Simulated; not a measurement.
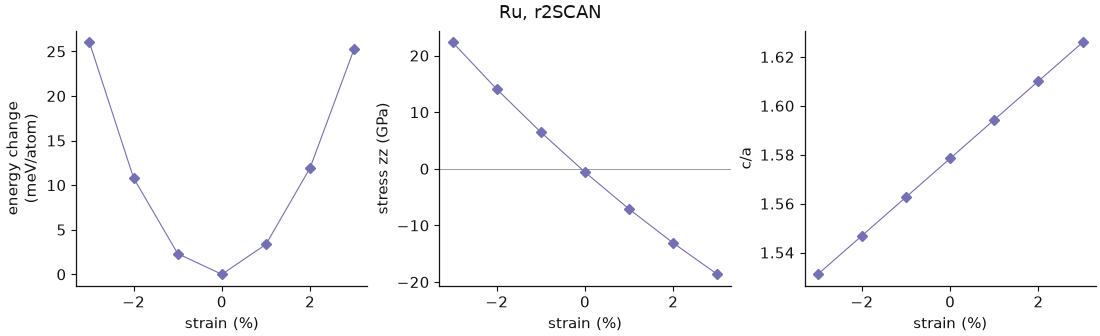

The figure shows the energy change, stress zz and c/a against strain for Ru, space group P6_3/mmc (No. 194).

Cell as given: a = 2.702 Å, b = 2.702 Å, c = 4.266 Å, α = 90.00°, β = 90.00°, γ = 120.00°; 2 atoms.

Method: energy, stress and cell of a relaxed crystal along a series of strains, atoms and what the cell freedom names relaxed within the symmetry; stress is positive in compression; plane waves with PAW datasets, Γ-centred k mesh; energies extrapolated to zero smearing. Level: r2SCAN, no spin polarisation.

wave cutoff 500 eV; k mesh 24×24×12; occupations Gaussian; smearing width 0.1 eV; strain kind stretch along c with a and b held; cell freedom cell held, only c stretched.

> Does the undistorted structure sit at the bottom of the curve?

Yes: the energy rises on both sides of the starting structure, which is therefore a minimum along this path.

> Read off the course of the stress zz.

It falls from 22.32 GPa at strain −3 % to −18.64 GPa at 3 %, and changes sign near 0 %.

> What does the c/a do across the range?

It rises from 1.5311 at strain −3 % to 1.6259 at 3 %.

Caveats: given cell holds a small stress on this mesh.

Run times: 7 timed runs behind this (r2SCAN single point; inputs of 2 atoms) took 6.9 to 11 s of wall time each (median 7 s), on one thread of AMD EPYC 9R45 (Zen 5) or Intel Xeon 6975P-C (Granite Rapids). The hosts were shared with other jobs. The program was a development build.
